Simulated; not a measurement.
System: MnAu.

Space group Pm-3m; spin-polarised. Net moment 4.2 μB in the 2-atom cell of the calculation; other magnetic orders weren't tried. Spin-orbit coupling, left out here, splits and shifts the levels of such heavy elements, by tenths of an eV up to several eV. The cell comes from a database of computed structures, not from a measurement.

```
CELL_PARAMETERS angstrom
3.20776 0.00000 0.00000
0.00000 3.20776 0.00000
0.00000 0.00000 3.20776
ATOMIC_POSITIONS crystal
Mn 0.50000 0.50000 0.50000
Au 0.00000 0.00000 0.00000
```

The calculation used DFT PBE, scalar-relativistic, plane waves, PAW.

Question: Which states lie at the band edges, or at the Fermi level if it is a metal?

Answer: The calculation finds no gap at the Fermi level.
The states at the Fermi level: Mn 3d (70 %), Mn 4s (10 %) and Au 5d (10 %) by Löwdin projection on a minimal orbital set; in space Mn about 60 % and Au about 40 %. The two measures disagree here: the projection uses a minimal set of atomic orbitals, while the spatial cells share out diffuse density by volume.

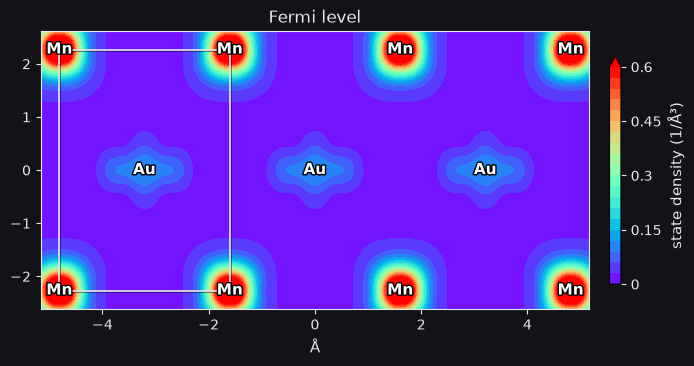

Computed densities of these states (window −0.25 to +0.25 eV about the Fermi level) on the (101) plane of the conventional cell.

Core electrons are frozen (PAW), so the fields are smoothed inside the atomic spheres.

The run took 4.9 s on 2 threads of Arm Neoverse N1 (shared host), peak memory 0.35 GiB.
